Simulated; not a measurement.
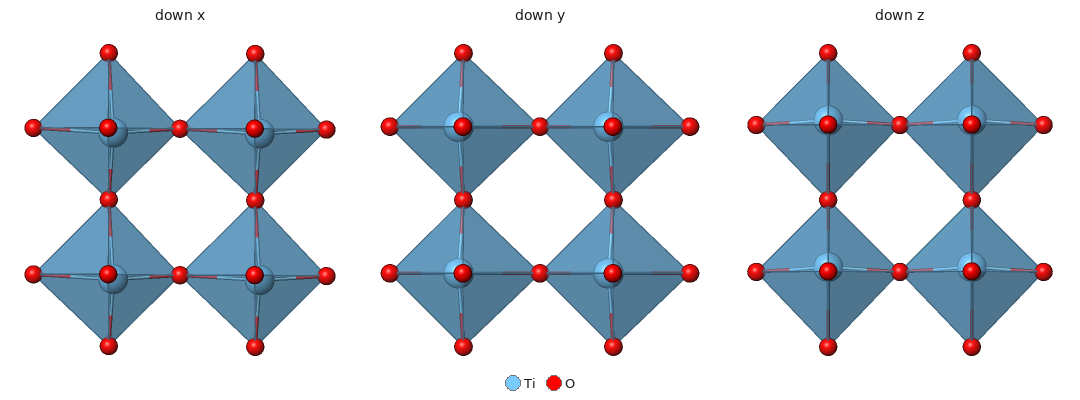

Blocks of 2 × 2 × 2 octahedra, seen down the three pseudocubic axes x, y and z (centre-to-centre directions). The cavity atoms are not drawn.

The compound is BaTiO3, taken as a calculation's input that goes back to an entry of the Crystallography Open Database (an earlier step may have relaxed or displaced it).

**Which atoms centre the octahedra, which link them, and which fill the cavities?**

Ti at the centres, O at the shared corners, Ba in the cavities: a perovskite-type framework of corner-sharing octahedra.

**Give the tilt system in Glazer's notation, with the angles.**

The octahedra are not tilted (under 0.5° about every axis): a⁰a⁰a⁰.

**What are the Ti–O–Ti angles?**

Ti–O–Ti angles along x: 168.9°; along y: 173.1°; along z: 173.1°.

**Which space group does the whole structure have?**

Amm2 (No. 38).

Time and hardware: the r2SCAN dynamics run behind this (20 atoms in its input) was stopped at its time limit after 7.6 min of wall time on 4 threads of Arm Neoverse V1, with a peak memory of 1.7 GiB. The host was shared, so the time is rough. The program was a development build.
